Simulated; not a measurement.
## A series of single points on AlCu$_{3}$

System: AlCu$_{3}$ (4 atoms in the cell).
Method: DFT PBEsol, scalar-relativistic, plane waves, PAW, no spin polarisation.

The 5 runs differ only in the geometry, by a shift of atoms along one path in a fixed cell. The shift s is measured from run 3: Al1 moves along the Cartesian direction (0.00, 0.00, 1.00). The structure derives from a Materials Project entry.

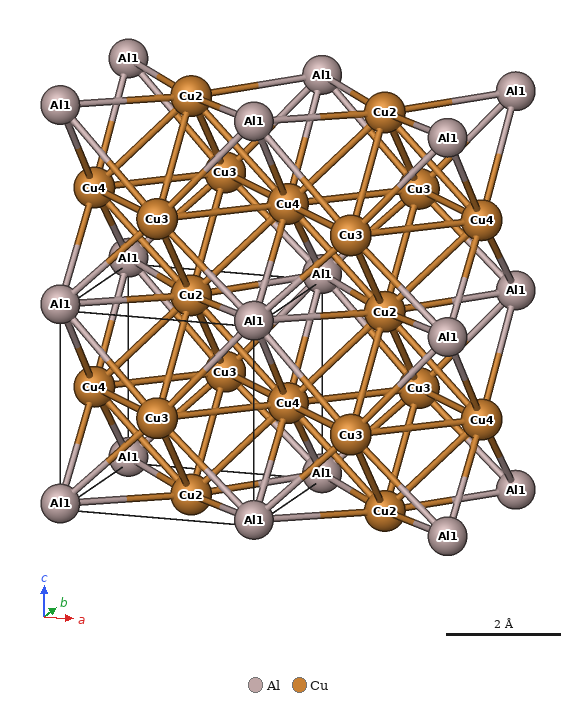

Figure 1. The structure of run 3 (ball-and-stick view of the cell of the calculation, repeated 2 × 1 × 2, seen slightly off an axis; atoms are numbered from 1 in the order of the input). An atom can appear more than once, as a periodic image.

**Input of run 3**
```yaml
crystal:
  lattice:
    - [3.6318704096, 0.0, 0.0]
    - [0.0, 3.6318704096, 0.0]
    - [0.0, 0.0, 3.6318704096]
  atoms:
    - { symbol: Al, position: [0.0, 0.0, 0.0309757748] }
    - { symbol: Cu, position: [0.5, 0.5, 0.0] }
    - { symbol: Cu, position: [0.5, 0.0, 0.5] }
    - { symbol: Cu, position: [0.0, 0.5, 0.5] }
basis:
  ecutwfc: 420
kpoints:
  mp_grid: { grid: [14, 14, 14] }
hamiltonian:
  xc: pbesol
scf:
  occupations: { method: gaussian, width: 0.15 }
output:
  forces: true
  stress: true
  eigenvalues: true
```

Command:
```bash
dft run input.yaml --threads 1 --pin off --max-ram 2560MiB --backend cpu --events-out ev --progress --plain --runs-dir out
```

Lattice vectors (Å) and fractional positions of run 3:
```
   3.631870    0.000000    0.000000
   0.000000    3.631870    0.000000
   0.000000    0.000000    3.631870
Al  0.000000  0.000000  0.030976
Cu  0.500000  0.500000  0.000000
Cu  0.500000  0.000000  0.500000
Cu  0.000000  0.500000  0.500000
```

Run 4 differs from it as follows:
```diff
-    - { symbol: Al, position: [0.0, 0.0, 0.0309757748] }
+    - { symbol: Al, position: [0.0, 0.0, 0.0929273245] }
```

**Results, with one run withheld**

```csv
run,shift s of Al1 (Å),"free energy per atom, from the lowest run given (meV)",pressure (GPa),force along the path (eV/Å)
1,−0.5625,183.27,7.71,3.629
2,−0.3375,35.29,1.95,1.690
3,0.0000,0.00,0.52,−0.828
4,0.2250,?,?,?
5,0.2813,135.95,5.91,−3.112
```

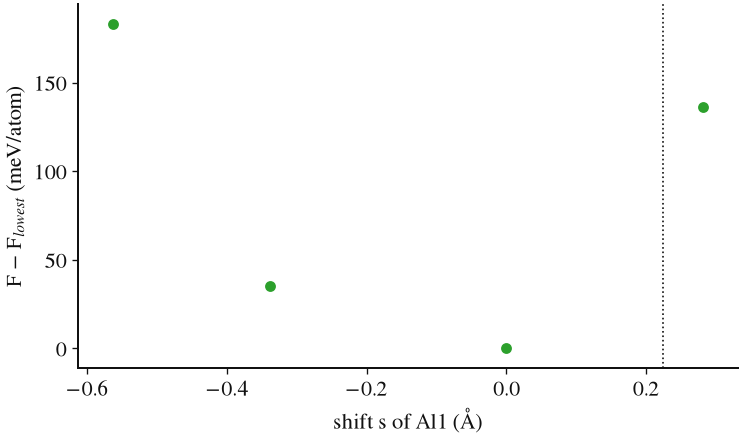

Figure 2. Free energy per atom of the runs given; the dotted line marks run 4.

Fit the runs given and predict run 4.

A quadratic polynomial in the coordinate, fitted to the 4 runs given, misses them by at most 0.90 meV per atom. With x = s + 0.1547, it reads F = −11.109 − 82.464 x + 964.25 x² (meV per atom). At run 4 it gives 96.60 meV per atom, and the run itself gives 95.66. The slope of the fit gives a force −dF/ds of −2.599 eV/Å along the path (summed over the atoms that move), and the printed forces give −2.616 eV/Å. The fit has its minimum at s = −0.1119 Å.

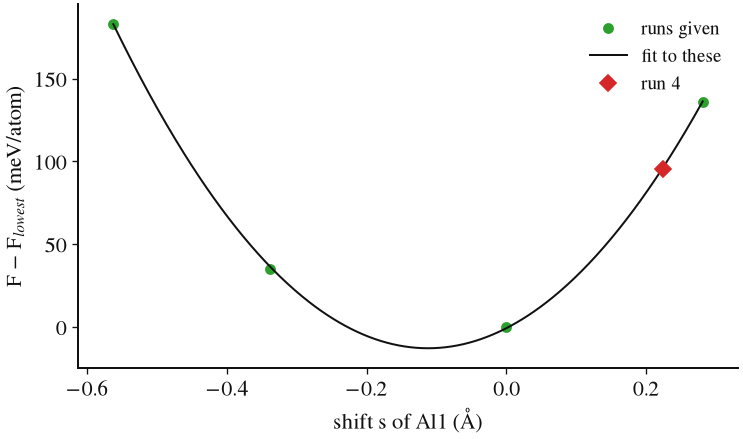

Figure 3. The fit and the withheld run.

**Output, shortened to warnings, some set-up lines, iterations and results (run 4)**
```
Basis set: ecut = 420 eV, 925 PW (Γ), exchange–correlation on 50×50×50 points (8 copies of the dense FFT grid, shifted against one another)
Symmetry: 8 space group operations
k-points: 288 of 2744 (time reversal used)
Initial density: superposition of atomic densities (neutral atoms: chi_scale 0, normalization atom), corrected by the library's trained network
[...]
SCF iter   1: F=—  HF=-20291.219795 eV  |F-HF|=—  |Δ(HF+E_count)|=         —  Δρ=1.40e-2  dr2=4.73e-2  ethr=1.77e-3  ⟨swp⟩=5.2  Hψ=36324  notcnv=0  defer=22
SCF iter   2: F=—  HF=-20291.208901 eV  |F-HF|=—  |Δ(HF+E_count)|=   1.09e-2  Δρ=9.21e-4  dr2=1.84e-4  ethr=7.88e-5  ⟨swp⟩=2.0  Hψ=18091  notcnv=0  defer=44
SCF iter   3: F=—  HF=-20291.208434 eV  |F-HF|=—  |Δ(HF+E_count)|=   4.67e-4  Δρ=1.39e-3  dr2=4.84e-4  ethr=3.07e-7  ⟨swp⟩=2.0  Hψ=18633  notcnv=0  defer=44
SCF iter   4: F=—  HF=-20291.208274 eV  |F-HF|=—  |Δ(HF+E_count)|=   1.61e-4  Δρ=3.56e-4  dr2=3.67e-5  ethr=3.07e-7  ⟨swp⟩=2.0  Hψ=14543  notcnv=0  defer=44
SCF iter   5: F=—  HF=-20291.208242 eV  |F-HF|=—  |Δ(HF+E_count)|=   3.18e-5  Δρ=1.21e-4  dr2=5.19e-6  ethr=6.11e-8  ⟨swp⟩=2.0  Hψ=14228  notcnv=0  defer=44
SCF iter   6: F=—  HF=-20291.208241 eV  |F-HF|=—  |Δ(HF+E_count)|=   8.51e-7  Δρ=6.50e-5  dr2=1.79e-6  ethr=8.65e-9  ⟨swp⟩=2.0  Hψ=14988  notcnv=0  defer=44
SCF iter   7: F=—  HF=-20291.208241 eV  |F-HF|=—  |Δ(HF+E_count)|=   3.89e-7  Δρ=2.08e-5  dr2=2.42e-7  ethr=2.98e-9  ⟨swp⟩=2.5  Hψ=14280  notcnv=0  defer=44
SCF iter   8: F=-20291.208240 eV  HF=-20291.208240 eV  |F-HF|=1.06e-8  |Δ(HF+E_count)|=   1.04e-7  Δρ=4.28e-6  dr2=1.03e-8  ethr=1.67e-10  ⟨swp⟩=7.3  Hψ=42527  notcnv=0
SCF 1 converged in 8 iterations: F = -20291.208240 eV  dr2 = 1.03e-8
SCF converged after 8 iterations
Free energy (F): -20291.208240 eV
Harris-Foulkes:  -20291.208240 eV  (|F-HF|=1.06e-8)
Internal energy: -20291.195056 eV  (E = F + TS)
E sigma→0 (E₀):  -20291.201648 eV
Entropy (-TS):   -0.013184 eV (-3.296 meV/atom)
Fermi energy:    15.424610 eV
--- Per-component energies (eV) ---
  E_band       = -1156.264327
  E_kinetic    = 927.630684
  E_local      = -13928.326219  (includes V_loc(G=0)·N_el)
  E_nonlocal   = 1180.580886
  E_hartree    = 6194.008907
  E_xc         = -309.547128
  E_vxc        = -379.354390  (∫ρ·V_xc dr)
  E_paw        = -5329.913914  (= ΣΔE_a)
  E_vpaw       = -1344.811900  (= ΣTr[D̂ρ^β])
  E_aug_tail   = 0.000713  (compensation charges beyond the density's cutoff)
  E_ewald      = -9026.266731
  E_core_change = 0.637746  (= ΣΔE_core)
  E_smearing   = -0.013184  (= −TS)
  E_closure    = 0.000000  (closes the sum)
  Σ components = -20291.208240   (vs F -20291.208240, Δ=0.00e0)
--- Forces (eV/Å), atoms counted from 1 ---
  atom   1  Al    -0.00000000     0.00000000    -2.61646672
  atom   2  Cu    -0.00000000     0.00000000     0.10112429
  atom   3  Cu    -0.00000000     0.00000000     1.25768013
  atom   4  Cu     0.00000000     0.00000000     1.25768013
  max |Σ_I F_I| component: 1.78e-5 eV/Å
--- Stress (GPa, compression-positive) ---
        4.715680       0.000000      -0.000000
        0.000000       4.715680       0.000000
       -0.000000       0.000000       3.622157
  P = ⅓ Tr σ = 4.3512 GPa (43.512 kbar)
```

Timing: 5 timed runs behind this (PBEsol single point; inputs of 4 atoms) took 39 to 41 s of wall time each (median 39 s), on one thread of Intel Xeon Platinum 8259CL (Skylake/Cascade Lake). The hosts were shared, and the program was a development build.
